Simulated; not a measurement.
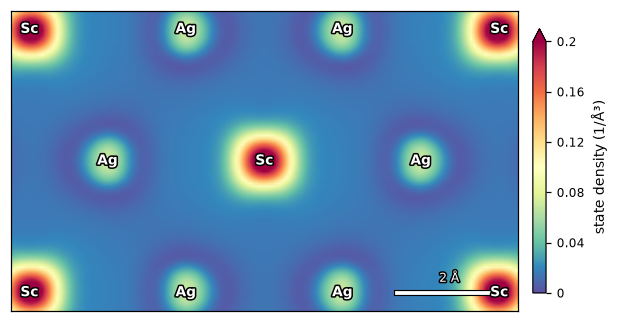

Figure. ScAg₂. Density of the Kohn–Sham states from −0.25 to +0.25 eV about the Fermi level (the states at the Fermi level), scaled to one electron a cell: a map on the (110) plane of the conventional cell.

Space group I4/mmm. The cell comes from a database of computed structures, not from a measurement.

Method: DFT PBE, scalar-relativistic, plane waves, PAW.

In a PAW calculation such maps are meaningful between the atoms, not at the nuclei.

Input

```
crystal:
  lattice:
    - [0.0, -3.5382584052, 0.0]
    - [3.5382584052, 0.0, 0.0]
    - [-1.7691292026, 1.7691292026, 4.4632091491]
  atoms:
    - { symbol: Sc, position: [0.0, 0.0, 0.0] }
    - { symbol: Ag, position: [0.66664281, 0.66664281, 0.33328562] }
    - { symbol: Ag, position: [0.33335719, 0.33335719, 0.66671438] }
basis:
  ecutwfc: 420
  fft_grid_basis: typed
kpoints:
  mp_grid: { grid: [10, 10, 10] }
hamiltonian:
  xc: pbe
  pseudopotentials: { kind: paw }
scf:
  occupations: { method: gaussian, width: 0.05 }
  n_extra_bands: 6
output:
  forces: true
  stress: false
  eigenvalues: true
  bader: false
  write_density: false
  volumetric_format: npy
  band_densities:
    - { e_range: [-0.25, 0.25] }
    - { e_range: [-1.2, 0.0] }
    - { e_range: [0.0, 1.2] }
    - { e_range: [-7.23, -4.81] }
    - { e_range: [-4.81, -2.4] }
  dos:
    e_range: [-30, 8]
    de: 0.02
    method: { smearing: { sigma: 0.03, scheme: gaussian } }
    projected: { site_lists: { Ag: [Ag], Sc: [Sc] } }
checkpoint:
  read: start.run
  write: ck
  compress: false
  write_wavefunctions: false
  write_every: 100000
```

Launched as:

```sh
dft run input.yaml --threads 1 --pin off --max-ram 2560MiB --backend cpu --events-out ev --progress --plain --runs-dir out
```

The picture shows the conventional cell (a = 3.54 Å, b = 3.54 Å, c = 8.93 Å, α = 90.00°, β = 90.00°, γ = 90.00°).

Question: What is the character of these states?

Answer: Projected on a minimal set of atomic orbitals (Löwdin), they are Sc 3d (75 %), Ag 5s (10 %) and Sc 4s (10 %). In space (atomic cells sized by Bader volumes) the density divides as Ag about 60 % and Sc about 40 %. The two measures disagree here: the projection uses a minimal set of atomic orbitals, while the spatial cells share out diffuse density by volume.

Time and hardware: of two timed runs behind this (inputs of 3 atoms), the shorter took 12 s of wall time and the longer 38 s, on one thread of Arm Neoverse N1. The hosts were shared, and the program was a development build.
